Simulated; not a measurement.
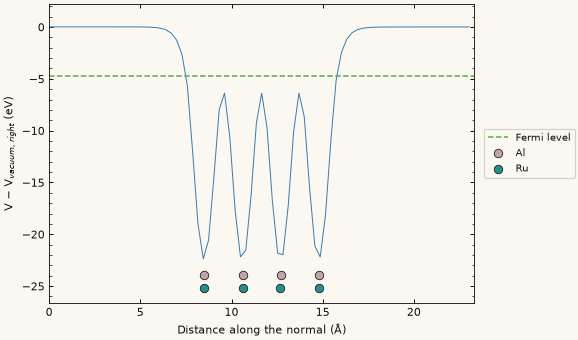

Plane-averaged electrostatic potential energy of an electron across the slab; circles at the bottom mark the heights of the atoms (positions after relaxation).

System: a (110) slab cut from AlRu (Pm-3m), ended by AlRu planes, 8 atoms in the cell. Starting structure of the relaxation:

```
Al Ru
1.0
     2.97641    0.00000    0.00000
     0.00000    4.20928    0.00000
     0.00000    0.00000   23.31391
Al Ru
4 4
Direct
  0.00000 0.50000 0.36459
  0.00000 0.00000 0.45486
  0.00000 0.50000 0.54514
  0.00000 0.00000 0.63541
  0.50000 0.00000 0.36459
  0.50000 0.50000 0.45486
  0.50000 0.00000 0.54514
  0.50000 0.50000 0.63541
```

DFT PBEsol, scalar-relativistic, plane waves, PAW, no spin polarisation, 10×7×1 k mesh, 420 eV cutoff, Gaussian smearing of 0.1 eV.

Question: What is the work function?

Answer: The work function is 4.78 eV on the top face and 4.79 eV on the bottom face. The two vacuum levels nearly agree, so the slab has next to no dipole along its normal.

Question: How thick are slab and vacuum?

Answer: The outermost atoms are 6.3 Å apart, which leaves 17.0 Å of vacuum in a cell 23.3 Å high.

Cost: a run of the PBEsol relaxation behind this (8 atoms in its input) took 1.9 min (wall time) on one thread of AMD EPYC 7R43 (Zen 3), with a peak memory of 0.63 GiB. Launch command: `dft run input.yaml --threads 1 --pin off --max-ram 2560MiB --backend cpu --events-out ev --progress --plain --runs-dir out`. The host was shared, so the time is rough. The program was a development build.
